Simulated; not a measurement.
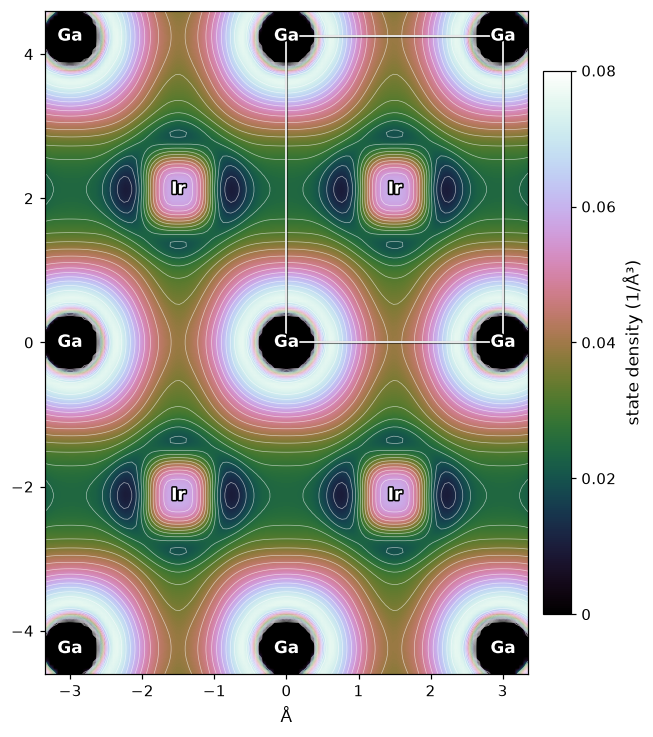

The picture shows: GaIr. Density of the Kohn–Sham states from −13.1 to −8.7 eV about the Fermi level (the lower third of the occupied valence band), scaled to one electron a cell: a map on the (101̄) plane of the conventional cell.

Space group Pm-3m; the calculation finds a residual pressure of about 13 GPa at this fixed cell. Spin-orbit coupling, left out here, splits and shifts the levels of such heavy elements, by tenths of an eV up to several eV. So large a residual pressure suggests that the database cell is idealised or belongs to other conditions.

The calculation used an electronic-structure code, DFT PBE, scalar-relativistic, plane waves, PAW.

Core electrons are frozen (PAW), so the fields are smoothed inside the atomic spheres.

Input file:

```
crystal:
  lattice:
    - [3.004, 0.0, 0.0]
    - [0.0, 3.004, 0.0]
    - [0.0, 0.0, 3.004]
  atoms:
    - { symbol: Ga, position: [0.0, 0.0, 0.0] }
    - { symbol: Ir, position: [0.5, 0.5, 0.5] }
basis:
  ecutwfc: 420
  fft_grid_basis: typed
kpoints:
  mp_grid: { grid: [12, 12, 12] }
hamiltonian:
  xc: pbe
  pseudopotentials: { kind: paw }
scf:
  occupations: { method: gaussian, width: 0.05 }
  n_extra_bands: 6
output:
  forces: true
  stress: false
  eigenvalues: true
  bader: false
  write_density: false
  volumetric_format: npy
  band_densities:
    - { e_range: [-0.25, 0.25] }
    - { e_range: [-1.2, 0.0] }
    - { e_range: [0.0, 1.2] }
    - { e_range: [-13.09, -8.72] }
    - { e_range: [-8.72, -4.36] }
    - { e_range: [-15.74, -15.24] }
  dos:
    e_range: [-30, 8]
    de: 0.02
    method: { smearing: { sigma: 0.03, scheme: gaussian } }
    projected: { site_lists: { Ga: [Ga], Ir: [Ir] } }
checkpoint:
  read: start.run
  write: ck
  compress: false
  write_wavefunctions: false
  write_every: 100000
```

Command:

```sh
dft run input.yaml --threads 1 --pin off --max-ram 2560MiB --backend cpu --events-out ev --progress --plain --runs-dir out
```

The picture shows the conventional cell (a = 3.00 Å, b = 3.00 Å, c = 3.00 Å, α = 90.00°, β = 90.00°, γ = 90.00°).

Question: What is the character of these states?

Answer: Löwdin projections on the PAW files' atomic orbitals give Ga 4s (40 %), Ga 4p (30 %) and Ir 6s (15 %). At the bottom of an sp band the diffuse p orbitals of such a set take a share of s-like charge between the atoms, so the p share there is overstated.
In space (atomic cells sized by Bader volumes) the density divides as Ir about 55 % and Ga about 45 %. The two measures disagree here: the projection uses a minimal set of atomic orbitals, while the spatial cells share out diffuse density by volume.

Of two timed runs behind this (inputs of 2 atoms), the shorter took 4.8 s of wall time and the longer 24 s, on one thread of Arm Neoverse N1. The hosts were shared with other jobs. The program was a development build.
